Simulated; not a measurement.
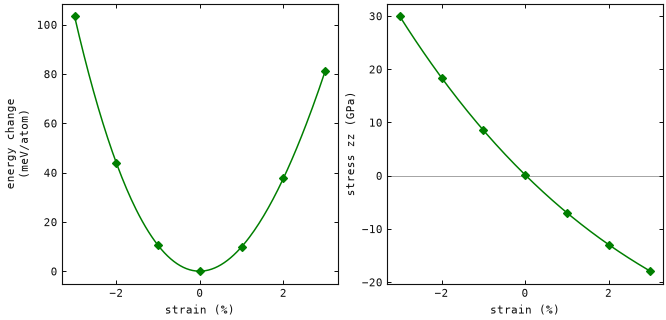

The picture above shows the energy change and stress zz against strain for Rh, space group Fm-3m (No. 225).

Cell as given: a = 2.708 Å, b = 2.708 Å, c = 3.830 Å, α = 90.00°, β = 90.00°, γ = 90.00°; 2 atoms.

Method: energy, stress and cell of a relaxed crystal along a series of strains, atoms and what the cell freedom names relaxed within the symmetry; stress is positive in compression; plane waves with PAW datasets, Γ-centred k mesh; energies extrapolated to zero smearing. Level: PBE, no spin polarisation.

wave cutoff 420 eV; k mesh 20×20×14; occupations Gaussian; smearing width 0.1 eV; strain kind isotropic; cell freedom cell held, all vectors scaled.

Give the values behind the plot as a table.

```tsv
strain (%)	energy change (meV/atom)	stress zz (GPa)
-3	103	29.93
-2	44	18.41
-1	10	8.55
0	0	0.16
1	10	-6.96
2	38	-12.95
3	81	-17.96
```

Note: given cell holds a small stress on this mesh.

Timing: 7 timed runs behind this (PBE single point; inputs of 2 atoms) took 14 to 20 s of wall time each (median 14 s), on one thread of Arm Neoverse V1. The hosts were shared, so the times are rough. The program was a development build.
